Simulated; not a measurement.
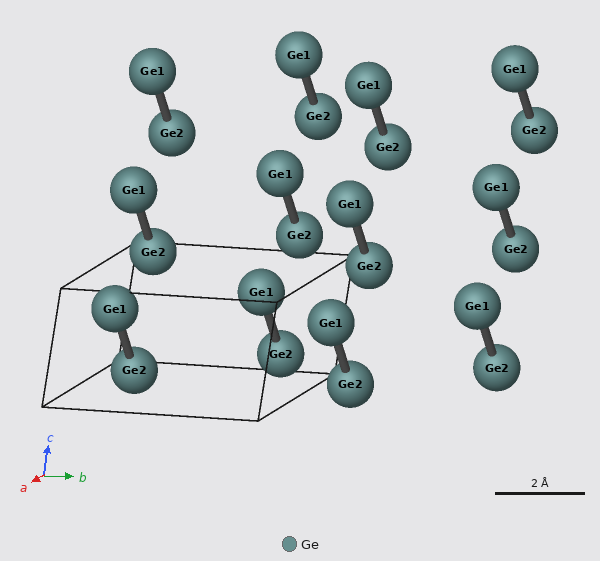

Figure 1. The input geometry of run 1 (ball-and-stick view of the cell 2 times as large as that of the calculation, set on its symmetry axes, repeated 1 × 2 × 3, seen slightly off an axis; atoms are numbered from 1 in the order of the input). Near neighbours in the crystal (not all of them lie inside the picture): Ge has 1 Ge at 2.20 Å.

## What a change does: single-point calculation on Ge

System: Ge (C2/m, 2 atoms in the cell).
Method of run 1: DFT PBEsol, scalar-relativistic, plane waves, PAW, no spin polarisation.

The structure derives from a Materials Project entry. Text and figures count atoms from 1; the logs count them from 0 in places.

## Input file, run 1
```yaml
crystal:
  lattice:
    - [-2.431233878, 2.5583213727, 1.3852200328]
    - [2.4586795657, -2.5583213727, 1.4328916846]
    - [2.431233878, 2.5583213727, -1.3852200328]
  atoms:
    - { symbol: Ge, position: [0.1322887308, 0.8428675328, 0.210578802] }
    - { symbol: Ge, position: [0.8677112692, 0.1571324672, 0.789421198] }
basis:
  ecutwfc: 420
kpoints:
  mp_grid: { grid: [16, 16, 16] }
hamiltonian:
  xc: pbesol
scf:
  occupations: { method: gaussian, width: 0.1 }
output:
  forces: true
  stress: true
  eigenvalues: true
```

Hardware: 1 thread of an x86-64 CPU, shared host.

## Output, shortened to warnings, some set-up lines, iterations and results (run 1)
```
Basis set: ecut = 420 eV, 701 PW (Γ), exchange–correlation on 54×54×54 points (8 copies of the dense FFT grid, shifted against one another)
Symmetry: 4 space group operations
k-points: 1098 of 4096
Initial density: superposition of atomic densities (neutral atoms: chi_scale 0, normalization atom), corrected by the library's trained network
[...]
SCF iter   1: F=—  HF=-8506.046747 eV  |F-HF|=—  |Δ(HF+E_count)|=         —  Δρ=2.33e-3  dr2=9.54e-4  ethr=1.77e-3  ⟨swp⟩=5.3  Hψ=88462  notcnv=0
SCF iter   2: F=—  HF=-8506.045469 eV  |F-HF|=—  |Δ(HF+E_count)|=   1.28e-3  Δρ=1.12e-3  dr2=2.68e-4  ethr=3.41e-6  ⟨swp⟩=2.0  Hψ=40890  notcnv=0
SCF iter   3: F=—  HF=-8506.045490 eV  |F-HF|=—  |Δ(HF+E_count)|=   2.05e-5  Δρ=6.11e-4  dr2=8.97e-5  ethr=9.56e-7  ⟨swp⟩=1.0  Hψ=19592  notcnv=0
SCF iter   4: F=—  HF=-8506.045496 eV  |F-HF|=—  |Δ(HF+E_count)|=   6.46e-6  Δρ=7.81e-5  dr2=1.64e-6  ethr=3.20e-7  ⟨swp⟩=2.4  Hψ=27982  notcnv=0
SCF iter   5: F=-8506.045497 eV  HF=-8506.045497 eV  |F-HF|=4.71e-9  |Δ(HF+E_count)|=   1.33e-7  Δρ=1.13e-5  dr2=4.16e-8  ethr=5.87e-9  ⟨swp⟩=2.6  Hψ=32465  notcnv=0
SCF iter   6: F=-8506.045497 eV  HF=-8506.045497 eV  |F-HF|=7.48e-10  |Δ(HF+E_count)|=   8.03e-9  Δρ=2.93e-6  dr2=2.44e-9  ethr=1.49e-10  ⟨swp⟩=2.6  Hψ=64300  notcnv=0
SCF 1 converged in 6 iterations: F = -8506.045497 eV  dr2 = 2.44e-9
SCF converged after 6 iterations
Free energy (F): -8506.045497 eV
Harris-Foulkes:  -8506.045497 eV  (|F-HF|=7.48e-10)
Internal energy: -8506.041199 eV  (E = F + TS)
E sigma→0 (E₀):  -8506.043348 eV
Entropy (-TS):   -0.004298 eV (-2.149 meV/atom)
Fermi energy:    11.824888 eV
--- Per-component energies (eV) ---
  E_band       = -208.600299
  E_kinetic    = 225.430812
  E_local      = -4294.066681  (includes V_loc(G=0)·N_el)
  E_nonlocal   = 837.774862
  E_hartree    = 1886.998409
  E_xc         = -151.938297
  E_vxc        = -131.934402  (∫ρ·V_xc dr)
  E_paw        = -3954.604581  (= ΣΔE_a)
  E_vpaw       = -619.803170  (= ΣTr[D̂ρ^β])
  E_aug_tail   = 0.000526  (compensation charges beyond the density's cutoff)
  E_ewald      = -3057.472121
  E_core_change = 1.835872  (= ΣΔE_core)
  E_smearing   = -0.004298  (= −TS)
  E_closure    = -0.000000  (closes the sum)
  Σ components = -8506.045497   (vs F -8506.045497, Δ=0.00e0)
--- Forces (eV/Å), atoms counted from 1 ---
  atom   1  Ge     3.55900277    -0.00000000     1.16504723
  atom   2  Ge    -3.55900277     0.00000000    -1.16504723
  max |Σ_I F_I| component: 0.00e0 eV/Å
--- Stress (GPa, compression-positive) ---
       29.738670       0.000000       8.777993
        0.000000      -2.518616      -0.000000
        8.777993      -0.000000       8.394553
  P = ⅓ Tr σ = 11.8715 GPa (118.715 kbar)
```

The input of run 2 differs as follows (lines with − go, lines with + come):
```diff
-    - [-2.431233878, 2.5583213727, 1.3852200328]
-    - [2.4586795657, -2.5583213727, 1.4328916846]
-    - [2.431233878, 2.5583213727, -1.3852200328]
+    - [-2.4968714002, 2.6309815275, 1.4102772637]
+    - [2.4968714002, -2.6309815275, 1.4102772637]
+    - [2.4968714002, 2.6309815275, -1.4102772637]
-    - { symbol: Ge, position: [0.1322887308, 0.8428675328, 0.210578802] }
-    - { symbol: Ge, position: [0.8677112692, 0.1571324672, 0.789421198] }
+    - { symbol: Ge, position: [0.1755042016, 0.9255042016, 0.25] }
+    - { symbol: Ge, position: [0.8244957984, 0.0744957984, 0.75] }
-  xc: pbesol
+  xc: lda
```

What does this change do to the results?

The total energies belong to different methods, so their difference says nothing on which is more stable or more accurate. The pressure goes from 11.87 to −2.53 GPa. The largest force goes from 3.745 to 0.046 eV/Å. The volume per atom goes from 17.63 to 18.53 Å³. The functional changes from PBEsol to LDA. The number of SCF iterations is the same. The irreducible k-points go from 1098 to 621. The plane waves at Γ go from 701 to 729.

## Output, shortened to warnings, some set-up lines, iterations and results (run 2)
```
Basis set: ecut = 420 eV, 729 PW (Γ)
Symmetry: 8 space group operations
k-points: 621 of 4096
Initial density: superposition of atomic densities (neutral atoms: chi_scale 0, normalization atom), corrected by the library's trained network
[...]
SCF iter   1: F=—  HF=-8431.059114 eV  |F-HF|=—  |Δ(HF+E_count)|=         —  Δρ=5.56e-3  dr2=4.86e-3  ethr=1.77e-3  ⟨swp⟩=5.1  Hψ=45791  notcnv=0
SCF iter   2: F=—  HF=-8431.056844 eV  |F-HF|=—  |Δ(HF+E_count)|=   2.27e-3  Δρ=3.04e-3  dr2=2.08e-3  ethr=1.74e-5  ⟨swp⟩=2.9  Hψ=24661  notcnv=0
SCF iter   3: F=—  HF=-8431.056244 eV  |F-HF|=—  |Δ(HF+E_count)|=   6.00e-4  Δρ=9.57e-4  dr2=2.48e-4  ethr=7.44e-6  ⟨swp⟩=1.1  Hψ=11480  notcnv=0
SCF iter   4: F=—  HF=-8431.056123 eV  |F-HF|=—  |Δ(HF+E_count)|=   1.21e-4  Δρ=2.40e-4  dr2=1.37e-5  ethr=8.84e-7  ⟨swp⟩=2.0  Hψ=18965  notcnv=0
SCF iter   5: F=—  HF=-8431.056117 eV  |F-HF|=—  |Δ(HF+E_count)|=   6.16e-6  Δρ=4.87e-5  dr2=4.45e-7  ethr=4.89e-8  ⟨swp⟩=2.0  Hψ=19783  notcnv=0
SCF iter   6: F=-8431.056117 eV  HF=-8431.056117 eV  |F-HF|=4.79e-8  |Δ(HF+E_count)|=   1.33e-7  Δρ=1.21e-5  dr2=4.23e-8  ethr=3.57e-10  ⟨swp⟩=5.3  Hψ=50029  notcnv=0
SCF 1 converged in 6 iterations: F = -8431.056117 eV  dr2 = 4.23e-8
SCF converged after 6 iterations
Free energy (F): -8431.056117 eV
Harris-Foulkes:  -8431.056117 eV  (|F-HF|=4.79e-8)
Internal energy: -8431.051998 eV  (E = F + TS)
E sigma→0 (E₀):  -8431.054057 eV
Entropy (-TS):   -0.004119 eV (-2.059 meV/atom)
Fermi energy:    10.854432 eV
--- Per-component energies (eV) ---
  E_band       = -232.785321
  E_kinetic    = 223.142927
  E_local      = -4298.476749  (includes V_loc(G=0)·N_el)
  E_nonlocal   = 838.608189
  E_hartree    = 1880.094102
  E_xc         = -151.114305
  E_vxc        = -131.033556  (∫ρ·V_xc dr)
  E_paw        = -3877.858008  (= ΣΔE_a)
  E_vpaw       = -625.207119  (= ΣTr[D̂ρ^β])
  E_aug_tail   = 0.000655  (compensation charges beyond the density's cutoff)
  E_ewald      = -3049.265461
  E_core_change = 3.816652  (= ΣΔE_core)
  E_smearing   = -0.004119  (= −TS)
  E_closure    = -0.000000  (closes the sum)
  Σ components = -8431.056117   (vs F -8431.056117, Δ=0.00e0)
--- Forces (eV/Å), atoms counted from 1 ---
  atom   1  Ge     0.00000000     0.00000000    -0.04554441
  atom   2  Ge     0.00000000     0.00000000     0.04554441
  max |Σ_I F_I| component: 0.00e0 eV/Å
--- Stress (GPa, compression-positive) ---
       -1.387053       0.000000       0.000000
        0.000000      -3.616638       0.000000
        0.000000       0.000000      -2.576133
  P = ⅓ Tr σ = -2.5266 GPa (-25.266 kbar)
```

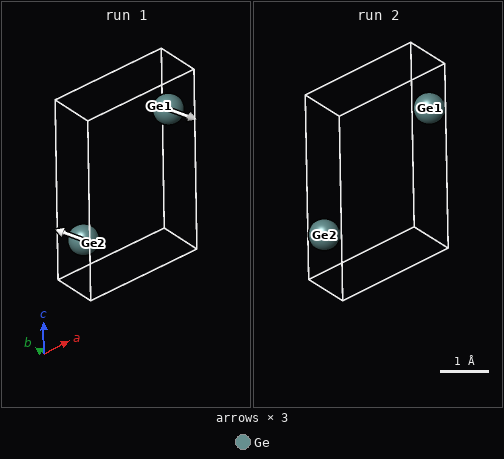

Figure 2. The two input geometries at one scale (ball-and-stick view of the reduced cell, seen slightly off an axis). The white arrows on the first give the shifts of the atoms relative to the cell, with their mean removed, magnified 3 times. The largest moves relative to the cell, 0.23 Å, are those of Ge1 and Ge2. (The mean shift of all atoms is removed.) Cell: a 2.818 → 2.821 Å (+0.1 %), b = c 3.791 → 3.892 Å (+2.6 %), α 84.9° → 85.1°, β 69.0° → 68.8°, γ 69.0° → 68.8°. Volume +5.1 %. Among the contacts that change: Ge1–Ge2 2.204 → 2.686 Å.

## The two runs side by side

```tsv
quantity	run 1	run 2
outcome	converged	converged
free energy per atom (eV)	−4253.0227	−4215.5281
energy per atom, smearing taken to zero (eV)	−4253.0217	−4215.5270
gap on the mesh (eV)	0.00	0.00
pressure (GPa)	11.87	−2.53
volume per atom (Å³)	17.63	18.53
largest force (eV/Å)	3.745	0.046
SCF iterations	6	6
irreducible k-points	1098	621
plane waves at Γ	701	729
wall time (shared host)	16 s	10 s
```
